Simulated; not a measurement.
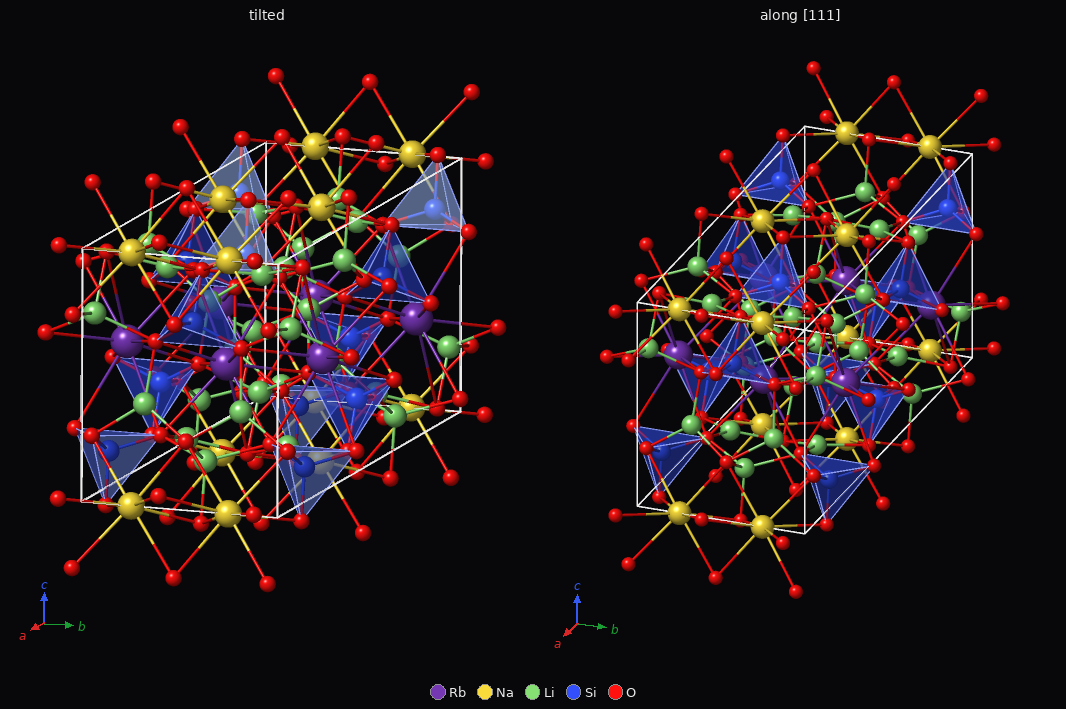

The figure gives a polyhedral picture of the atoms, viewed slightly off an axis and along [111]. Atoms at the boundary of the conventional unit cell (the box) are drawn once for each face, edge or corner they touch. Some neighbours outside the box are added. Cell: a = 15.874 Å, b = 6.363 Å, c = 7.887 Å, α = 90.00°, β = 90.57°, γ = 90.00°.

- Composition: RbNaLi₆Si₂O₈.
- It takes space group C2/m (No. 12) on a base-centred monoclinic lattice.
- The cell comprises 4 formula units: 4 Rb, 4 Na, 24 Li, 8 Si, 32 O.

The cell started as a structure listed in the Materials Project. Earlier steps of the study may have refined or changed the cell and positions. It went into a calculation with the program.

Timing: the run behind this (36 atoms in its input) took 3.6 min (wall time) on one thread of Arm Neoverse V1. The host was shared with other jobs. The program was a development build.
